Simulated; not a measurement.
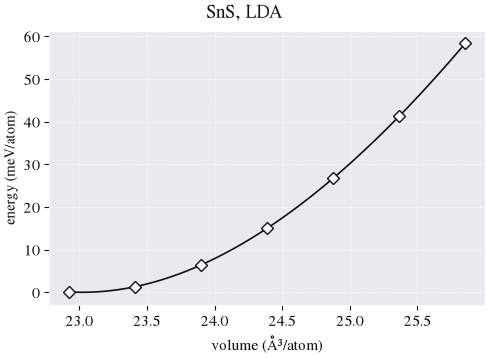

The picture above shows the energy against volume for SnS, space group Fm-3m (No. 225).

The given structure:
```
CELL_PARAMETERS angstrom
0.00000 2.90000 2.90000
2.90000 0.00000 2.90000
2.90000 2.90000 0.00000
ATOMIC_POSITIONS crystal
Sn 0.50000 0.50000 0.50000
S 0.00000 0.00000 0.00000
```

Method: all-electron LAPW DFT, no spin polarisation; energies at scaled volumes of the given cell, shape and fractions fixed, counted from the fit's minimum, third-order Birch-Murnaghan fit. Level: LDA.

k mesh 8×8×8; occupations Fermi–Dirac; smearing width 0.05 eV; potentials all electron LAPW, scalar relativistic; program settings basis error eV/atom 0.001.

From this curve and the settings, what does the calculation give for the pressure at the same points?

The pressure falls from 0.28 GPa at volume 22.93 Å³/atom to −5.99 GPa at 25.85 Å³/atom, and changes sign near 23.03 Å³/atom.

| volume (Å³/atom) | pressure (GPa) |
| --- | --- |
| 22.93 | 0.28 |
| 23.41 | −1.06 |
| 23.90 | −2.27 |
| 24.39 | −3.36 |
| 24.88 | −4.33 |
| 25.36 | −5.21 |
| 25.85 | −5.99 |

A run of the LDA equation of state behind this (2 atoms in its input) took 34 s on one thread of Arm Neoverse V1. The host was shared, so the time is rough. The program was a development build.
